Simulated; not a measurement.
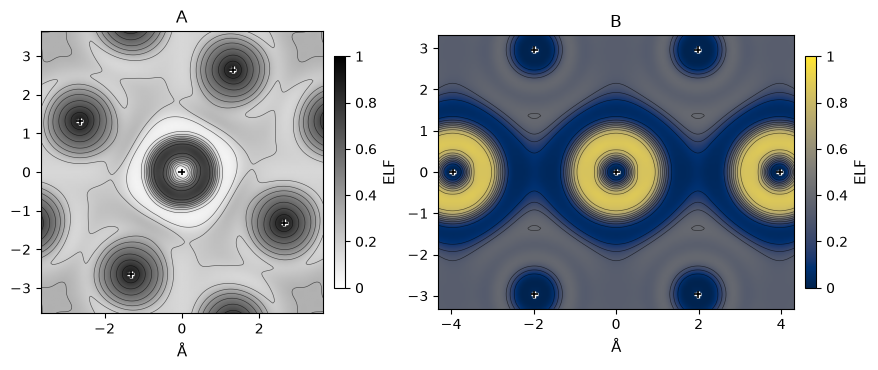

The ELF of 2 systems, each on a plane through atoms (crosses mark nuclei in the plane).

All numbers below come from DFT r2SCAN, scalar-relativistic, plane waves, PAW.

System 1: ScAg₄, the (001) plane of the conventional cell. Space group I4/m; computed without spin polarisation.

System 2: SrTl, the (11̄0) plane of the conventional cell. Space group P4/mmm; changed on purpose from its base cell (biaxial strain in the a-b plane, c and atoms relaxed: +3.0 %); computed without spin polarisation.

Which map belongs to which system?

Answer. Panel A is system 1, ScAg₄: the plane holds Sc and Ag. Panel B is system 2, SrTl: the plane holds Sr and Tl. Sr–Tl (3.56 Å): the ELF is about 0.20 at the midpoint and 0.05 at its lowest between the atoms: no localised pair shows between them.

Wall time of the runs: r2SCAN cell relaxation (2 atoms), 79 s; r2SCAN single point (5 atoms), 5.1 min. They ran on one thread (processor not recorded). This isn't a like-for-like benchmark. The program was a development build.
